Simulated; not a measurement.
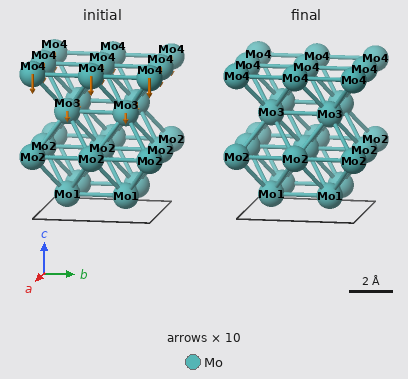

The structure of a slab of composition Mo (cut from the Fm-3m phase) before (left) and after (right) a constrained relaxation, at one scale. The orange arrows give the displacements, 10 times their true length.

Style: ball-and-stick. Shown: the 2 × 2 repeat of the cell, outlined in the plane, without the vacuum, slightly off an axis.

Case: clean slab, lower half held. The slab is the (1 0 0) face of Mo. 2 atoms are held fixed.

The calculation used an electronic-structure code, DFT PBEsol, scalar-relativistic, plane waves, PAW.

Input
```yaml
crystal:
  lattice:
    - [2.8007049267, 0.0, 0.0]
    - [0.0, 2.8007049267, 0.0]
    - [0.0, 0.0, 22.9411923373]
  atoms:
    - { symbol: Mo, position: [0.5, 0.5, 0.3705125643] }
    - { symbol: Mo, position: [0.0, 0.0, 0.4568375214] }
    - { symbol: Mo, position: [0.5, 0.5, 0.5431624786] }
    - { symbol: Mo, position: [0.0, 0.0, 0.6294874357] }
basis:
  ecutwfc: 420
kpoints:
  mp_grid: { grid: [10, 10, 1] }
hamiltonian:
  xc: pbesol
scf:
  occupations: { method: gaussian, width: 0.1 }
output:
  forces: true
  eigenvalues: true
relax:
  adjacent_minimum: "off"
  f_tol: 0.03
  max_steps: 70
  constraints: [{ sites: [0, 1] }]
efield:
  axis: 3
  dipole_correction: true
```

Q: Summarise the run.

A: The largest move is that of Mo4, 0.096 Å along the normal (−c). The lattice vectors keep their values. Near-neighbour distances that change, for instance: Mo2–Mo3 2.801 → 2.762 Å, Mo3–Mo4 2.801 → 2.772 Å. After 2 geometry steps the energy has fallen by 9.8 meV per cell of the calculation. The largest force component left free by the constraints goes from 0.19 to 0.016 eV/Å.

Timing: a run of the PBEsol relaxation behind this (4 atoms in its input) took 37 s of wall time on one thread (processor not recorded). The program was a development build.
